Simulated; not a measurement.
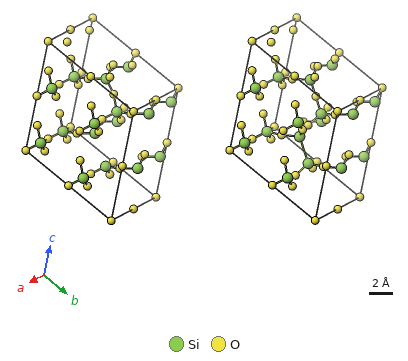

Two geometries of a defect cell of composition Si$_{16}$O$_{31}$, drawn at one scale. One is the start of a relaxation, the other its converged end. A ball-and-stick model of the cell of the calculation (origin shifted), seen slightly off an axis.

These are results of DFT PBE, scalar-relativistic, plane waves, PAW, not measurements. Settings: plane-wave cutoff 420 eV; k-point mesh 2 × 2 × 2; occupations gaussian; smearing width 0.01 eV; no spin polarisation; atoms relaxed in a fixed cell; force threshold 0.025 eV/Å; at most 45 steps.

Question: Which of the two is the end point?

Answer: The right one is the relaxed one. Case: O vacancy (site d), charge +0, atoms relaxed at the host's cell. After 5 geometry steps the energy has fallen by 1.025 eV per cell of the calculation. The largest force component goes from 2.2 to 0.021 eV/Å. The largest moves, 0.58 Å, are those of O atoms. Largest moves by element: O 0.58 Å, Si 0.31 Å. The cell stays as it was. Near-neighbour distances that change, for instance: Si–Si 3.116 → 2.520 Å, O–Si 1.626 → 1.646 Å. New near contacts form, among them: Si–Si (3.12 → 2.52 Å). Bond angles that change, for instance: Si–O–Si 146.8° → 159.0°, Si–O–Si 146.8° → 157.2°, Si–O–Si 146.8° → 153.4°.

Time and hardware: the PBE relaxation behind this (47 atoms in its input) took 1.8 min of wall time on 4 threads of Arm Neoverse V1, with a peak memory of 2.9 GiB. Command: `dft run input.yaml --threads 4 --pin off --max-ram 10240MiB --backend cpu --events-out ev --progress --plain --runs-dir out`. The machine was shared, so the time is rough. The program was a development build.
